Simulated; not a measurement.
## Energy of AlNi along an even scaling of the cell

System: AlNi (Cmmm, 2 atoms in the cell).
Method: Kohn-Sham DFT of a periodic cell, PBE, built-in PAW, spin-polarised.

The 7 runs differ only in the geometry, by an even scaling of the cell at fixed fractional positions. The structure derives from a Materials Project entry.

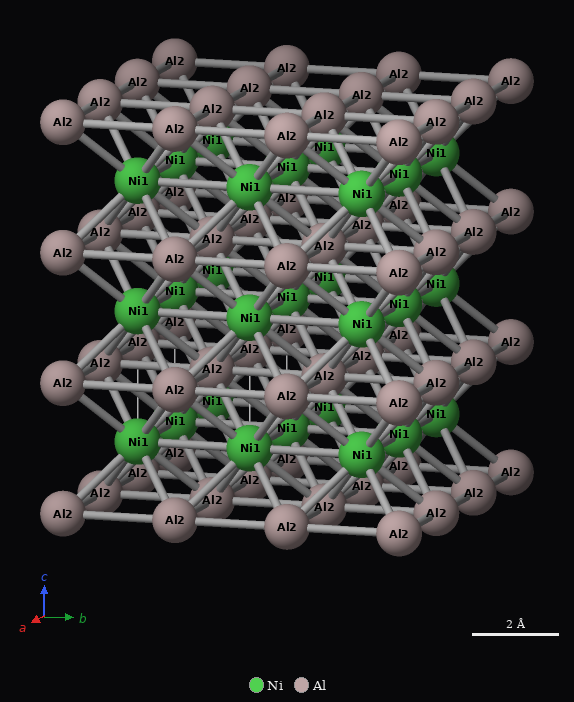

Figure 1. The structure of run 4 (ball-and-stick view of the cell of the calculation, repeated 3 × 3 × 3, seen slightly off an axis; atoms are numbered from 1 in the order of the input).

### Input of run 4
```yaml
crystal:
  lattice:
    - [1.938694, -1.95319015, 0.0]
    - [1.938694, 1.95319015, 0.0]
    - [0.0, 0.0, 3.0994300413]
  atoms:
    - { symbol: Ni, position: [0.5, 0.5, 0.5], spin: 1.0 }
    - { symbol: Al, position: [0.0, 0.0, 0.0] }
hamiltonian:
  xc: pbe
  pseudopotentials: { kind: paw }
magnetization:
  spin_polarized: true
kpoints:
  mp_grid: { grid: [10, 10, 9] }
scf:
  occupations: { method: fermi_dirac, width: 0.05 }
output:
  forces: true
  stress: true
  eigenvalues: true
```

Command:
```bash
dft run input.yaml --threads 2 --pin off --max-ram 5120MiB --backend cpu --events-out ev --progress --plain --runs-dir out
```

Run 2 differs from it as follows:
```diff
-    - [1.938694, -1.95319015, 0.0]
-    - [1.938694, 1.95319015, 0.0]
-    - [0.0, 0.0, 3.0994300413]
+    - [1.9124922205, -1.9267924526, 0.0]
+    - [1.9124922205, 1.9267924526, 0.0]
+    - [0.0, 0.0, 3.0575407166]
```

### Results, with one run withheld

```tsv
run	volume per atom (Å³)	free energy per atom, from the lowest run given (meV)	pressure (GPa)
1	11.032	60.74	18.94
2	11.267	?	?
3	11.502	19.01	9.86
4	11.736	7.45	5.98
5	11.971	1.30	2.49
6	12.206	0.00	−0.66
7	12.441	3.09	−3.50
```

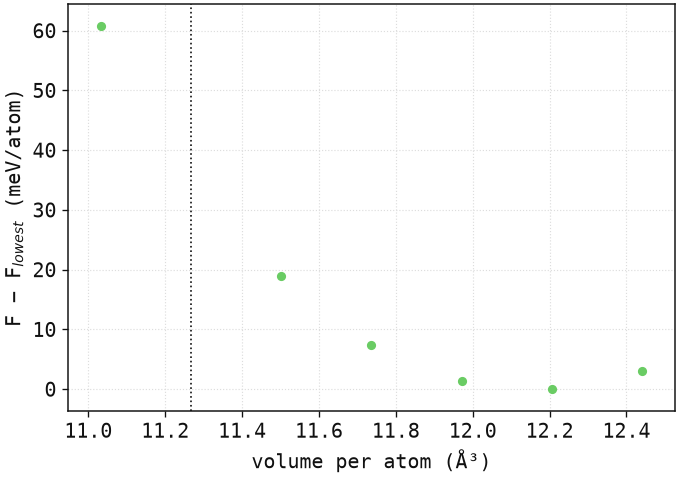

Figure 2. Free energy per atom of the runs given; the dotted line marks run 2.

Fit the runs given and predict run 2.

A cubic polynomial in V^(−2/3) (the Birch–Murnaghan form), fitted to the 6 runs given, misses them by at most 0.02 meV per atom. With x = V^(−2/3) − 0.19294 Å⁻², it reads F = 5.2908 + 2868.5 x + 3.8155e+05 x² + 2.7705e+05 x³ (meV per atom). At run 2 it gives 36.55 meV per atom, and the run itself gives 36.55. The slope of the fit gives a pressure −dF/dV of 14.15 GPa there, and the run prints 14.17 GPa. The fit has its minimum at 12.155 Å³ per atom, where V d²F/dV² gives 159 GPa. Cell shape and fractional positions are held, so this is the stiffness under even scaling; the relaxed bulk modulus wasn't computed.

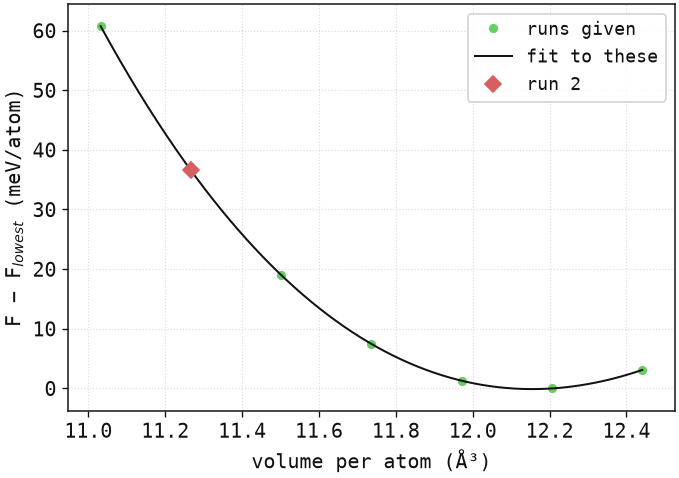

Figure 3. The fit and the withheld run.

### Output, shortened to warnings, some set-up lines, iterations and results (run 2)
```
WARN: the starting moments were not kept: the SCF closed with an absolute magnetisation of 9.3e-7 μB, where they sum to 1 μB in size (1 site). That is at most 0.1 of that sum. Measured as dr2_m measures the in/out step, that magnetisation stands 7.7e-13 eV from none, at or under the dr2_threshold of 1.0e-7 eV: it is no larger than a step whose dr2_m would equal this threshold. The system may hold …
Basis set: ecut = 420 eV, 443 PW (Γ), exchange–correlation on 40×40×48 points (8 copies of the dense FFT grid, shifted against one another)
Symmetry: 8 space group operations
k-points: 155 of 900
Initial density: superposition of atomic densities (chi_scale 0.1, normalization cell)
[...]
SCF iter   1: F=—  HF=-6377.198429 eV  |F-HF|=—  |Δ(HF+E_count)|=         —  Δρ=1.00e-1 (↑1.00e-1 ↓3.97e-2)  dr2=8.60e-1  dr2_m=8.74e-1  M=0.281 μB ∫|m|=0.335 μB  β_m=0.30  …
SCF iter   2: F=—  HF=-6376.977713 eV  |F-HF|=—  |Δ(HF+E_count)|=   2.21e-1  Δρ=7.88e-2 (↑4.03e-2 ↓7.88e-2)  dr2=4.20e-1  dr2_m=6.92e-1  M=0.183 μB ∫|m|=0.211 μB  β_m=0.44  …
SCF iter   3: F=—  HF=-6377.889625 eV  |F-HF|=—  |Δ(HF+E_count)|=   9.12e-1  Δρ=4.57e-2 (↑4.57e-2 ↓3.06e-2)  dr2=6.62e-2  dr2_m=2.90e-1  M=0.155 μB ∫|m|=0.174 μB  β_m=0.36  …
SCF iter   4: F=—  HF=-6378.292415 eV  |F-HF|=—  |Δ(HF+E_count)|=   4.03e-1  Δρ=2.40e-2 (↑1.49e-2 ↓2.40e-2)  dr2=1.92e-2  dr2_m=7.73e-2  M=0.059 μB ∫|m|=0.072 μB  β_m=0.75  …
SCF iter   5: F=—  HF=-6378.420671 eV  |F-HF|=—  |Δ(HF+E_count)|=   1.28e-1  Δρ=5.42e-3 (↑2.55e-3 ↓5.42e-3)  dr2=8.48e-3  dr2_m=5.35e-4  M=-0.003 μB ∫|m|=0.004 μB  β_m=0.73  …
SCF iter   6: F=—  HF=-6378.421435 eV  |F-HF|=—  |Δ(HF+E_count)|=   7.64e-4  Δρ=1.15e-3 (↑5.98e-4 ↓1.15e-3)  dr2=4.45e-4  dr2_m=2.60e-5  M=-0.000 μB ∫|m|=0.001 μB  β_m=0.79  …
SCF iter   7: F=—  HF=-6378.421535 eV  |F-HF|=—  |Δ(HF+E_count)|=   1.00e-4  Δρ=2.24e-4 (↑2.24e-4 ↓1.83e-4)  dr2=2.30e-5  dr2_m=5.31e-7  M=0.000 μB ∫|m|=0.001 μB  β_m=0.85  …
SCF iter   8: F=—  HF=-6378.421540 eV  |F-HF|=—  |Δ(HF+E_count)|=   4.50e-6  Δρ=3.60e-5 (↑3.60e-5 ↓1.24e-5)  dr2=3.75e-7  dr2_m=4.33e-8  M=0.000 μB ∫|m|=0.000 μB  β_m=0.88  …
SCF iter   9: F=—  HF=-6378.421540 eV  |F-HF|=—  |Δ(HF+E_count)|=   2.20e-7  Δρ=1.90e-5 (↑1.52e-5 ↓1.90e-5)  dr2=1.87e-7  dr2_m=1.01e-9  M=-0.000 μB ∫|m|=0.000 μB  β_m=0.94  …
SCF iter  10: F=—  HF=-6378.421540 eV  |F-HF|=—  |Δ(HF+E_count)|=   2.92e-8  Δρ=4.28e-6 (↑1.74e-6 ↓4.28e-6)  dr2=8.92e-10  dr2_m=1.83e-9  M=-0.000 μB ∫|m|=0.000 μB  β_m=0.85  …
SCF iter  11: F=—  HF=-6378.421540 eV  |F-HF|=—  |Δ(HF+E_count)|=  8.91e-11  Δρ=2.46e-6 (↑2.46e-6 ↓1.41e-6)  dr2=2.24e-9  dr2_m=5.81e-11  M=-0.000 μB ∫|m|=0.000 μB  β_m=0.68  …
SCF iter  12: F=-6378.421540 eV  HF=-6378.421540 eV  |F-HF|=4.55e-11  |Δ(HF+E_count)|=  3.23e-10  Δρ=3.55e-7 (↑3.55e-7 ↓2.65e-7)  dr2=5.64e-11  dr2_m=7.14e-13  M=-0.000 μB …
SCF 1 converged in 12 iterations: F = -6378.421540 eV  dr2 = 5.64e-11
WARN: the starting moments were not kept: the SCF closed with an absolute magnetisation of 9.3e-7 μB, where they sum to 1 μB in size (1 site). That is at most 0.1 of that sum. Measured as dr2_m measures the in/out step, that magnetisation stands 7.7e-13 eV from none, at or under the dr2_threshold …
SCF converged after 12 iterations
Magnetization: -0.0000 μB (10.5000 up, 10.5000 down)
Absolute magnetization: 0.0000 μB (∫|ρ↑−ρ↓|, with the PAW one-centre terms)
Spin contamination: 0.0000 ħ² per cell (⟨S²⟩ above its minimum at these occupations)
Per-site moments (μB) at R_I (Å): [(-5.313111178001633e-7, 1.009973654804755), (1.6738693260430846e-7, 1.009973654804755)]
Free energy (F): -6378.421540 eV
Harris-Foulkes:  -6378.421540 eV  (|F-HF|=4.55e-11)
Internal energy: -6378.414100 eV  (E = F + TS)
E sigma→0 (E₀):  -6378.417820 eV
Entropy (-TS):   -0.007440 eV (-3.720 meV/atom)
Fermi energy:    15.034816 eV
--- Per-component energies (eV) ---
  E_band       = -317.989189
  E_kinetic    = 313.351825
  E_local      = -4378.652204  (includes V_loc(G=0)·N_el)
  E_nonlocal   = 647.261319
  E_hartree    = 1887.965158
  E_xc         = -127.374451
  E_vxc        = -142.075739  (∫ρ·V_xc dr)
  E_paw        = -2099.821228  (= ΣΔE_a)
  E_vpaw       = -533.804553  (= ΣTr[D̂ρ^β])
[...]
```

Warnings of the run: starting moments were lost or changed.

Cost: 7 timed runs behind this (PBE single point; inputs of 2 atoms) took 3.5 to 3.9 s of wall time each (median 3.7 s), on 2 threads of Arm Neoverse V2. The hosts were shared with other jobs. The program was a development build.
